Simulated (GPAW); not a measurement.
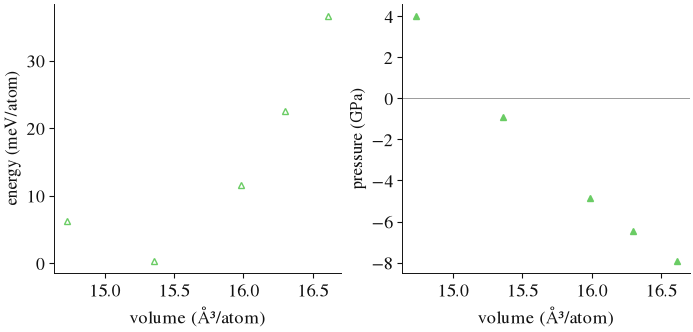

The plot gives the computed energy and pressure against volume for Al₂Cu, space group I4/mmm (No. 139).

Cell as given: a = 4.046 Å, b = 4.046 Å, c = 4.046 Å, α = 119.77°, β = 119.77°, γ = 90.41°; 3 atoms.

Computed with GPAW 26.7.0: PAW DFT in plane waves, on a grid or in atomic orbitals, no spin polarisation; energies at scaled volumes of the given cell, shape and fractions fixed, counted from the fit's minimum, third-order Birch-Murnaghan fit. Level: LDA.

- k mesh: 8×8×8
- occupations: Fermi–Dirac
- smearing width: 0.05 eV
- potentials: GPAW PAW data sets (gpaw data 1.2.1)
- wave cutoff: 600 eV
- program settings: basis pw

The points at volume 15.04 Å³/atom and 15.67 Å³/atom are left out of the plot. What values does the calculation give there?

```tsv
volume (Å³/atom)	energy (meV/atom)	pressure (GPa)
15.04	0.88	1.40
15.67	4.05	-2.98
```

Limits of the calculation: the atomic fractions, and in a volume scan the shape, are frozen while scaling, which makes layered, chain and framework solids too stiff.

Time and hardware: the LDA equation of state behind this (3 atoms in its input) took 3.8 min (wall time) on one thread of Arm Neoverse V2. The host was shared, so the time is rough.
